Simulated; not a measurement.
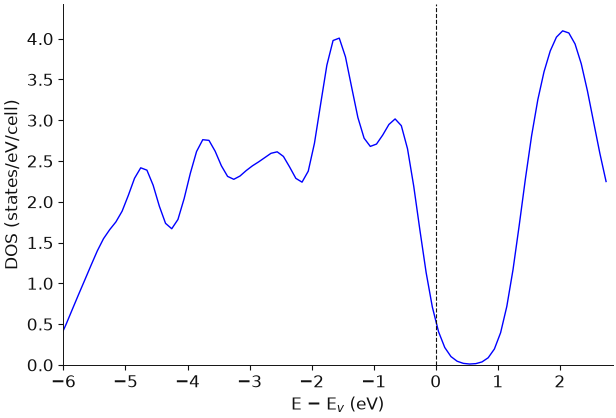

Density of states. Energies are counted from the top of the valence band. The DOS curve is built from the levels of the k mesh with Gaussians 0.55 eV wide, which also blur the band edges; ripples of that width can come from the mesh.

System: WTe2, space group P-6m2 (No. 187), 3 atoms in the cell, relaxed with r2SCAN+rVV10.

```cif
data_structure
_symmetry_space_group_name_H-M 'P 1'
_symmetry_Int_Tables_number 1
_cell_length_a 3.5350
_cell_length_b 3.5350
_cell_length_c 17.3213
_cell_angle_alpha 90.000
_cell_angle_beta 90.000
_cell_angle_gamma 120.000
_cell_volume 187.45
loop_
_atom_site_label
_atom_site_type_symbol
_atom_site_fract_x
_atom_site_fract_y
_atom_site_fract_z
_atom_site_occupancy
Te1 Te 0.33333 0.66667 0.89611 1
Te2 Te 0.33333 0.66667 0.10389 1
W1 W 0.00000 0.00000 0.00000 1
```

Level of theory: PBE, built-in PAW set, no spin polarisation, no spin-orbit coupling, 12×12×2 k mesh, 420 eV cutoff.

Question: Metal or insulator, going by the density of states?

Answer: There is a gap; over the k points computed it is 1.09 eV (direct to within 0.02 eV).

Question: Where is the tallest peak of the filled states in the window?

Answer: Within the window shown, the tallest peak of the filled states lies 1.6 eV under the valence-band top, at about 4 states per eV and cell.

Spin-orbit coupling is left out, which matters for W and Te. The cell holds a layer with over 8 Å of vacuum. LDA, GGA and most meta-GGA functionals understate gaps. The usual form of WTe2 is orthorhombic (Td).

Cost: the PBE band structure behind this (3 atoms in its input) took 14 s of wall time on 2 threads of Arm Neoverse V2. The command was `dft run input.yaml --threads 2 --pin off --max-ram 2211MiB --backend cpu --events-out ev --progress --plain --runs-dir out`. The host was shared, and the program was a development build.
